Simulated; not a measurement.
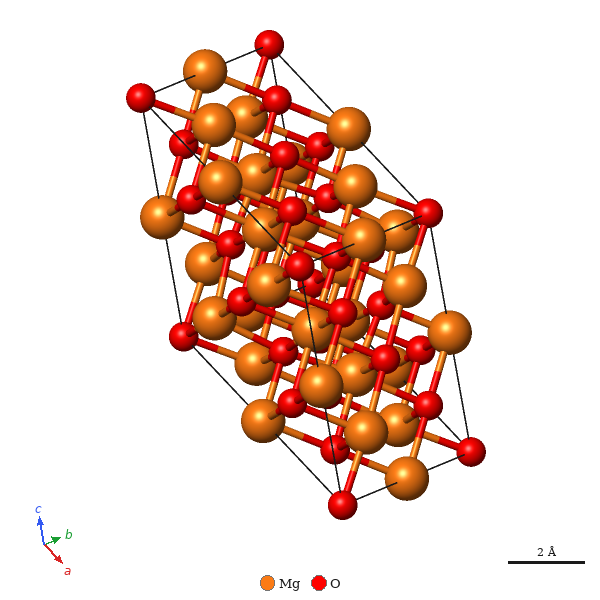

A ball-and-stick picture of a crystal structure, seen slightly off an axis. The wireframe shows the supercell. The host is MgO, in a cell of 32 sites, and the cell is neutral.

Question: What kind of defect was put in?

Answer: A magnesium vacancy. Around the empty site lie six O at about 2.2 Å.

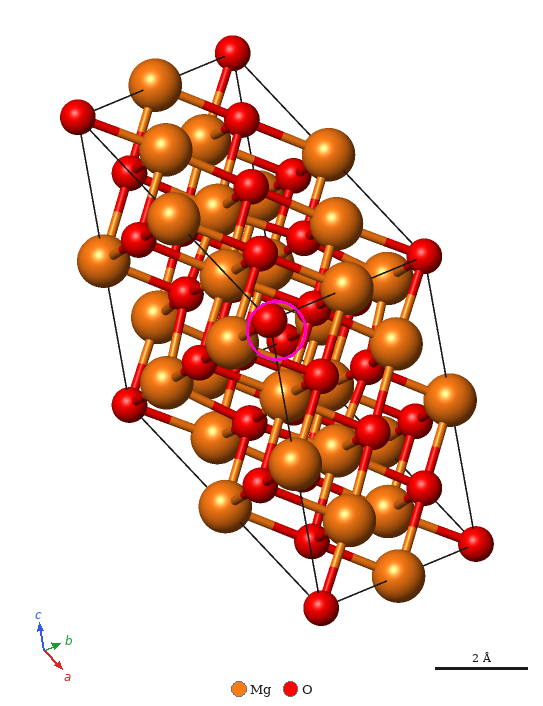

The same cell with a ring at the defect's site.

The atoms were relaxed in the host's cell with DFT PBE, scalar-relativistic, plane waves, PAW.

Time and hardware: the PBE relaxation behind this (31 atoms in its input) needed 9.5 s on 4 threads of Arm Neoverse V1, with a peak memory of 0.74 GiB. The machine was shared, and the program was a development build.
